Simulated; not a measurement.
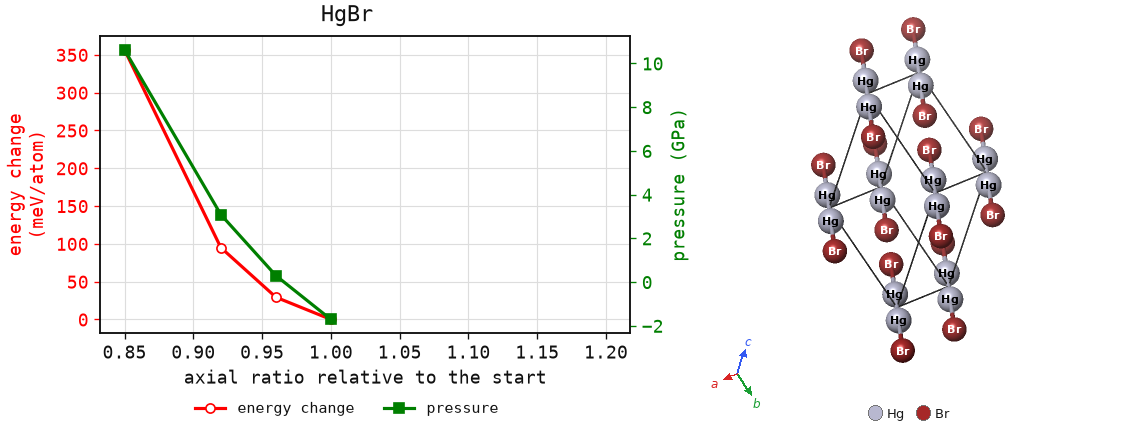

Plotted: energy change and pressure against relative axial ratio for HgBr, space group I4/mmm (No. 139). The cell is drawn beside the plot.

Starting cell:
```
CELL_PARAMETERS angstrom
-2.33000 2.33000 5.56000
2.33000 -2.33000 5.56000
2.33000 2.33000 -5.56000
ATOMIC_POSITIONS crystal
Hg 0.10800 0.10800 0.00000
Hg 0.89200 0.89200 0.00000
Br 0.35800 0.35800 0.00000
Br 0.64200 0.64200 0.00000
```

Method: deformation of a crystal at fixed volume, lengths along the axis scaled against those across it, fractional coordinates fixed, by plane-wave density functional theory with PAW datasets, free energies less that of the undisturbed cell, pressure positive in compression; scalar-relativistic. Level: LDA, no spin polarisation.

wave cutoff 420 eV; k mesh 10×10×10; occupations Gaussian; smearing width 0.05 eV; k shift (0, 0, 0) (mesh steps); start as given; path tetragonal; axis direction (0, 0, 1) (Cartesian unit vector).

The points at relative axial ratio 1.10 and 1.20 are left out of the plot. What values does the calculation give there?

```
axial ratio relative to the start  energy change (meV/atom)  pressure (GPa)
                             1.10                         8            -4.4
                             1.20                        55            -5.1
```

Limits of the calculation: gap closes along the scan on a mesh chosen for the insulator; reference crystal is not relaxed; the atomic fractions, and in a volume scan the shape, are frozen while scaling, which makes layered, chain and framework solids too stiff.

Timing: 6 of the runs behind this (LDA single point; inputs of 4 atoms) took 12 to 14 s of wall time each (median 14 s), on one thread (processor not recorded). The program was a development build.
